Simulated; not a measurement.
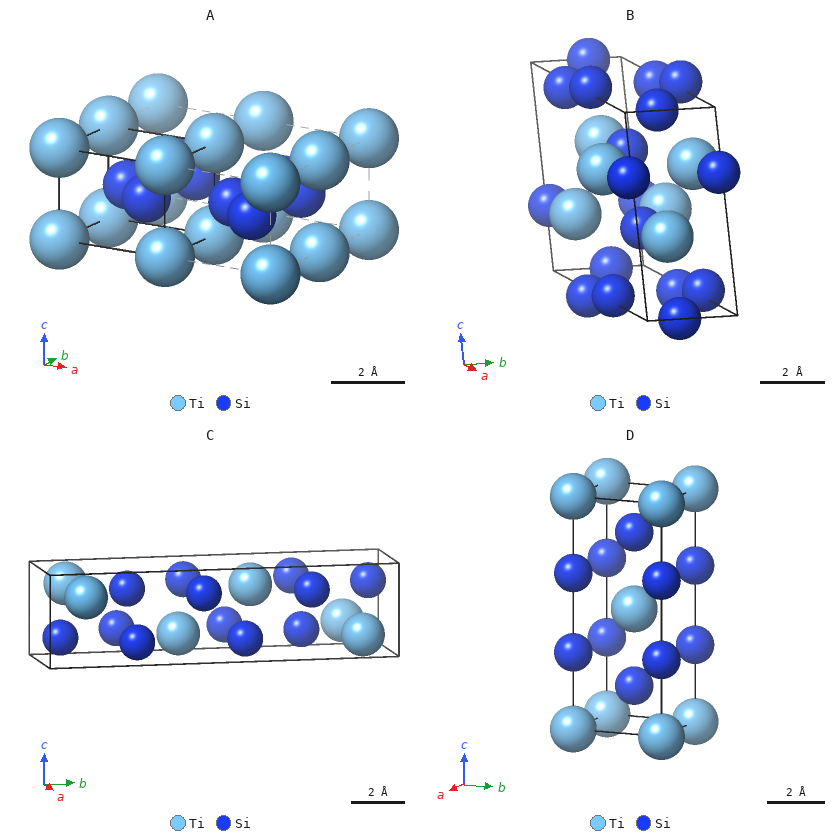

Four structures of TiSi2, each relaxed to rest (conventional cells in solid outline, small ones repeated, each panel with its own scale). Method: DFT PBE, scalar-relativistic, plane waves, PAW, without spin polarisation.

### Give the type and space group of each panel.

A: AlB₂ type, P6/mmm; B: 12 atoms a cell on a base-centred monoclinic lattice, C2/m; C: 12 atoms a cell on a base-centred orthorhombic lattice, Cmcm; D: 6 atoms a cell on a body-centred orthorhombic lattice, Immm.

### Rank them by energy, lowest first.

C, then D (+174 meV/atom), B (+261 meV/atom) and A (+313 meV/atom), energies at zero smearing.

### Collect the results in a table.

| panel | structure | E − E(lowest) (meV/atom) | volume (Å³/atom) | gap (eV) |
| --- | --- | --- | --- | --- |
| C | Cmcm | 0 | 14.3 | metal |
| D | Immm | 174 | 14.2 | metal |
| B | C2/m | 261 | 14.8 | metal |
| A | P6/mmm | 313 | 14.2 | metal |

Some of these may be structure types tried for this composition rather than known phases, and the most stable form need not be among them. Gaps are taken on the k-mesh, the band path or extra points of each run.

Wall times: PBE cell relaxation (3 runs, 3 to 6 atoms), 51 to 81 s each; PBE single point (12 atoms), 66 s. They ran on one thread of various AMD EPYC, Arm Neoverse and Intel Xeon processors. This isn't a like-for-like benchmark. The hosts were shared, and the program was a development build.
